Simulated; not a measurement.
Given this structure:

```
Si O
1.0
     4.91955    0.00000    0.00000
    -2.45977    4.26045    0.00000
     0.00000    0.00000    5.41495
Si O
3 6
Direct
  0.53111 0.53111 0.00000
  0.00000 0.46889 0.66667
  0.46889 0.00000 0.33333
  0.26918 0.41312 0.78442
  0.58688 0.85607 0.11775
  0.14393 0.73082 0.45109
  0.41312 0.26918 0.21558
  0.73082 0.14393 0.54891
  0.85607 0.58688 0.88225
```

> Before looking at a picture, describe the arrangement of atoms.

Formula: SiO2. The structure has P3_121 (No. 152) symmetry and a primitive hexagonal lattice. Atoms per cell: 9 (3 Si, 6 O). The coordination shell of Si holds four O in a tetrahedral arrangement at 1.61 Å. The neighbours of O are two Si in a bent arrangement at 1.61 Å. The bonds build a three-dimensional framework.

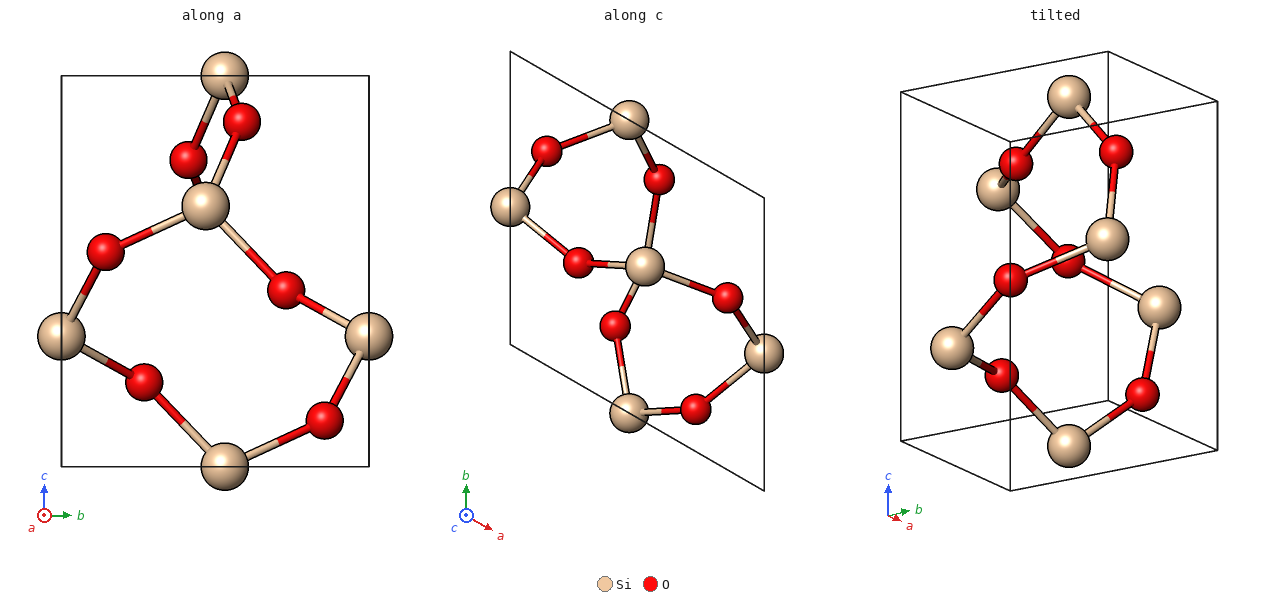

Structure drawing (ball-and-stick), viewed along the a axis, along the c axis and slightly off an axis. The parallelepiped is the conventional unit cell.

It goes back to a structure listed in the Materials Project. Earlier steps of the study may have refined or changed the cell and positions. A calculation with the program used it as input.

Run time: the LDA single point behind this (9 atoms in its input) needed 4.9 s (wall time) on 2 threads of AMD EPYC 7R13 (Zen 3), with a peak memory of 0.48 GiB. Launch command: `dft run input.yaml --threads 2 --pin off --max-ram 29491MiB --backend cpu --events-out ev --progress --plain --runs-dir out`. The host was shared, so the time is rough. The program was a development build.
